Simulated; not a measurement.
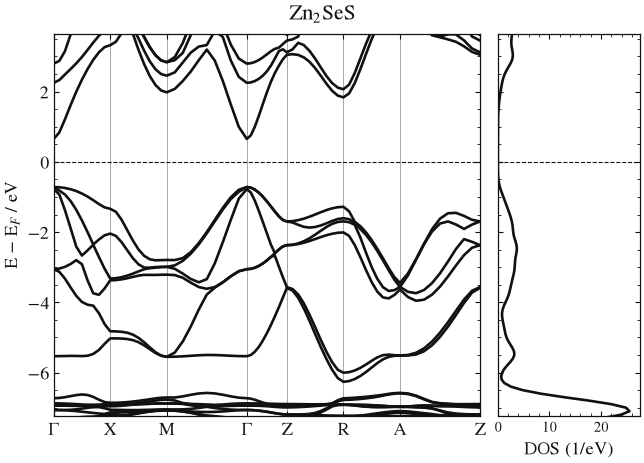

Band structure and density of states. Energies are counted from the Fermi level. The path runs straight from each named point to the next. The DOS curve is built from the levels of the k mesh with Gaussians 0.55 eV wide, which also blur the band edges; ripples of that width can come from the mesh.

Question: Which Bravais lattice do the labels of the path belong to?

Answer: A primitive tetragonal lattice: the path Γ–X–M–Γ–Z–R–A–Z runs through the special points of its Brillouin zone.

Calculation on Zn$_{2}$SeS, space group P-4m2, 4 atoms in the cell; a = 3.909 Å, c = 5.522 Å (tetragonal axes).

Method: LDA, all-electron LAPW, no spin polarisation, no spin-orbit coupling, 7×7×5 k mesh, Fermi-Dirac smearing of 0.05 eV.

Question: Is there a gap? Give its size, its kind and where the band edges lie.

Answer: The material is gapped. The gap along this path is 1.37 eV and direct: both edges lie at Γ.

Question: How many bands meet at the valence-band top?

Answer: Two bands meet at the valence-band top at Γ: it is doubly degenerate (spin aside). The next level lies only 0.06 eV lower.

Spin-orbit coupling is left out, which matters for Se. LDA, GGA and most meta-GGA functionals understate gaps. The cell is at −4 GPa in this functional. The cell comes from a database of computed structures, and whether it is the stable form of this composition wasn't checked.

The LDA band structure behind this (4 atoms in its input) needed 44 s of wall time on 2 threads of Arm Neoverse V2, with a peak memory of 0.46 GiB. The command was `dft run input.yaml --threads 2 --pin off --max-ram 8192MiB --backend cpu --events-out ev --progress --plain --runs-dir out`. The host was shared, so the time is rough. The program was a development build.
